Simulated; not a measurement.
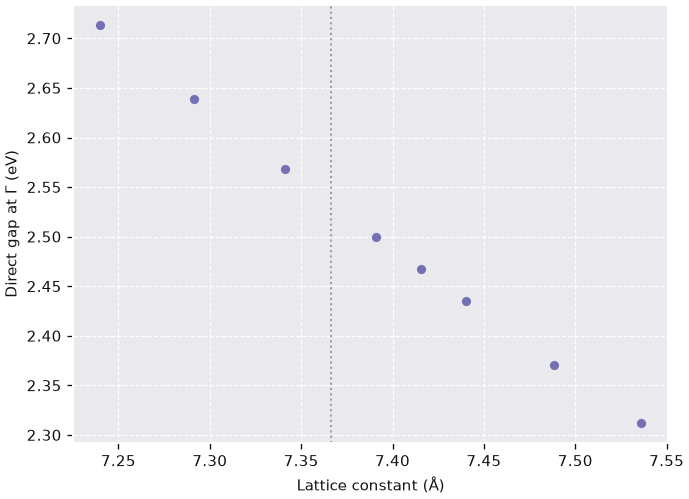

Direct gap at Γ. One run is left out (dotted line).

System: antifluorite-type K₂S, space group Fm-3m, 3 atoms in the primitive cell. The cell is scaled uniformly. Level of theory: PBEsol, built-in PAW set, no spin polarisation, no spin-orbit coupling, 7×7×7 k mesh, 420 eV cutoff.

| cell | Γ (eV) | pressure (GPa) |
| --- | --- | --- |
| a = 7.240 Å | 2.71 | 0.9 |
| a = 7.291 Å | 2.64 | 0.4 |
| a = 7.341 Å | 2.57 | 0.0 |
| a = 7.391 Å | 2.50 | −0.4 |
| a = 7.416 Å | 2.47 | −0.6 |
| a = 7.440 Å | 2.43 | −0.8 |
| a = 7.488 Å | 2.37 | −1.1 |
| a = 7.536 Å | 2.31 | −1.3 |

> What does the missing run, at a = 7.366 Å, give?

A fit through the other points against the logarithm of the volume gives 2.54 eV at Γ (a straight line). The run itself gives 2.53 eV, within 0.01 eV of the estimate.

The smallest gap over all k points computed is 2.45, 2.40, 2.35, 2.32, 2.30, 2.27, 2.25, 2.21 and 2.16 eV in turn; it lies up to 0.26 eV under the lowest value plotted. The PAW data sets were made with another functional. LDA, GGA and most meta-GGA functionals understate gaps. A mesh with an odd division misses points of the zone boundary, where a smaller gap can lie.

Time and hardware: 9 timed runs behind this (inputs of 3 atoms) took 2.7 to 18 s of wall time each (median 3.1 s), on one thread of Arm Neoverse V1 or Intel Xeon Platinum 8488C (Sapphire Rapids). Launch command: `dft run input.yaml --threads 1 --pin off --max-ram 4096MiB --backend cpu --events-out ev --progress --plain --runs-dir out`. The hosts were shared with other jobs. The program was a development build.
